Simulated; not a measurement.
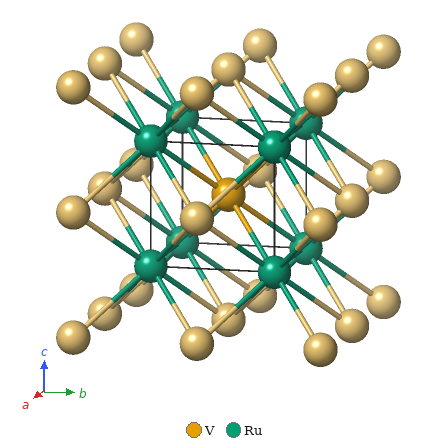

A ball-and-stick picture of a crystal structure, seen slightly off an axis. The conventional unit cell is outlined; an atom on or near a face, edge or corner is repeated at each equivalent position. Neighbours across the faces are drawn wherever a bond reaches them, in fainter colours. Cell: a = 3.00 Å, b = 3.00 Å, c = 3.00 Å, α = 90.00°, β = 90.00°, γ = 90.00°.

The structure was taken from a structure as deposited in the Crystallography Open Database. Earlier steps of the study may have refined or changed the cell and positions. An electronic-structure calculation with the program was run on it.

**In words:**

The compound is VRu. Space group Pm-3m (No. 221), lattice primitive cubic. It belongs to the family called caesium chloride (CsCl, B2) type. Content of the cell: 1 V, 1 Ru (Z = 1). Each V atom is coordinated by eight Ru in a cubic arrangement at about 2.6 Å. Ru is linked to eight V in a cubic arrangement at about 2.6 Å. Some metal-metal contacts may not be counted. The bonds build a three-dimensional framework.

The calculation used an electronic-structure code, DFT PBE, scalar-relativistic, plane waves, PAW, with E_cut = 420 eV, the zone sampled with 14×14×14 points, Gaussian smearing of 0.1 eV, no spin polarisation.

**Metal or not?**

No gap: in this calculation bands cross the Fermi level.

**How are the electrons shared out in a Bader analysis?**

V +1.01 e; Ru -1.01 e.

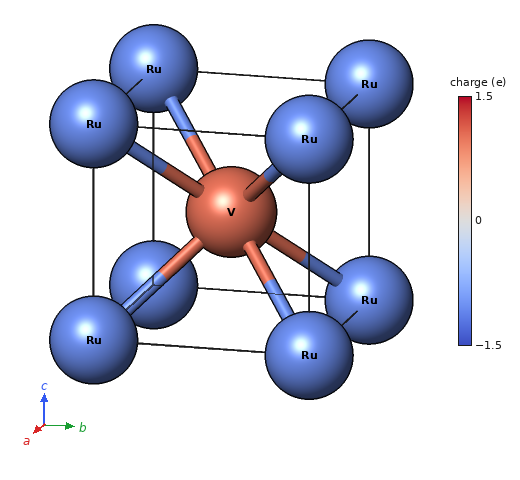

The atoms coloured by those charges. The run's cell of 2 atoms is drawn.

**Does this geometry sit at a stationary point of the energy?**

Yes. All forces vanish to within 0.01 eV/Å. The pressure is 0.0 GPa, close to zero.

Cost: the PBE single point behind this (2 atoms in its input) needed 29 s on one thread of Arm Neoverse V2. The command was `dft run input.yaml --threads 1 --pin off --max-ram 2560MiB --backend cpu --events-out ev --progress --plain --runs-dir out`. The host was shared, so the time is rough. The program was a development build.
